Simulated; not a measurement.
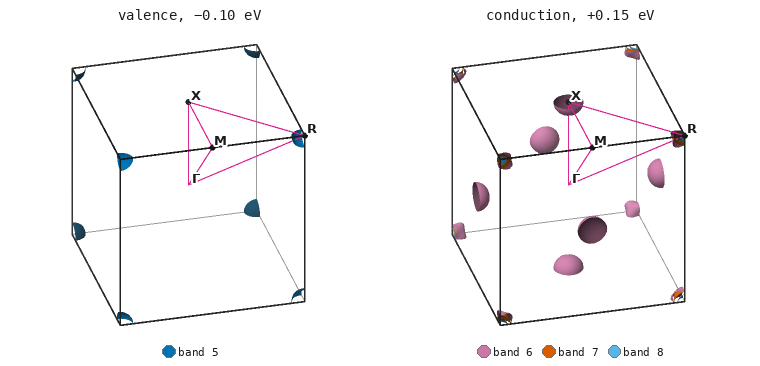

CsH (Pm-3m): constant-energy surfaces at both band edges (energies from each edge).

Method: DFT PBE, scalar-relativistic, plane waves, PAW; levels and slopes on a dense k mesh at the converged density. No spin polarisation. Mesh 30×30×30, interpolated with the band slopes. Unrelaxed database geometry. The cell comes from a database of computed structures, not from a measurement.

Masses come from a second pass at points close to the extrema; at the energies drawn a band may no longer be parabolic.

Question: What kind of gap has this crystal, and what size does the calculation give?

Answer: The gap is indirect, 2.67 eV at this level of theory (semilocal functionals give gaps that are too small, and can reorder valleys that lie close).

Question: Give the valleys and their effective masses.

Answer: Valence band (extrema up to 0.10 eV from the edge): one maximum at R, mass 0.48 mₑ in all directions. Band 5 forms the valence edge.
Conduction band (extrema up to 0.15 eV from the edge): three equivalent minima at X, principal masses 0.32, 0.41 and 0.41 mₑ; one minimum at R, 0.09 eV above the edge, three bands meeting there. Band 6 forms the conduction edge; band 7 begins 0.08 eV higher (at R) and band 8 begins 0.08 eV higher (at R).

Where one band's surface lies inside another's, the outer one hides all or part of it.

Spin-orbit coupling, left out here, can change the gap, its kind, the place of the band edges and the masses, since the compound holds Cs.

The run (self-consistency and the dense mesh) took 22 s on 1 thread of Arm Neoverse V1 (shared host), peak memory 0.51 GiB.
